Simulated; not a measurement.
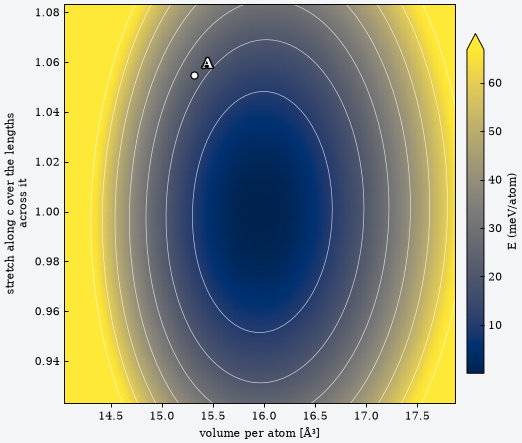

TiAl₂ (Cmmm, No. 65; 6 atoms in the cell). The energy is mapped over volume and the cell's shape. Coordinates scanned: (1) volume per atom; (2) stretch along c over the lengths across it, relative to the relaxed cell. Nothing is relaxed (fractional coordinates fixed). Grid: 7 × 7 points. Points are written as (first, second). Energies: meV/atom, counted from the lowest grid point. Level of theory: DFT PBE, scalar-relativistic, plane waves, PAW. Settings: cutoff 520 eV, k-mesh 12×12×12, gaussian smearing 0.15 eV, no spin polarisation.

Drawn: a smooth colour map with a few white contour lines, one colour for all values above the top of the scale, the point A. Between grid points the surface is interpolated.

Is A at rest? If not, where is it pushed?

A, at (15.32 Å³, 1.055), is not a stationary point. The computed force is 32 meV/atom for each Å³ towards larger values of volume per atom and 490 meV/atom for each unit towards smaller values of the second coordinate.

PAW datasets: the set soft_1.

Cost: the run behind this (6 atoms in its input) took 13 min of wall time on 4 threads of Intel Xeon Platinum 8488C (Sapphire Rapids). Launch command: `dft run input.yaml --threads 4 --pin off --max-ram 8192MiB --backend cpu --events-out ev --progress --plain --runs-dir out`. The host was shared with other jobs. The program was a development build.
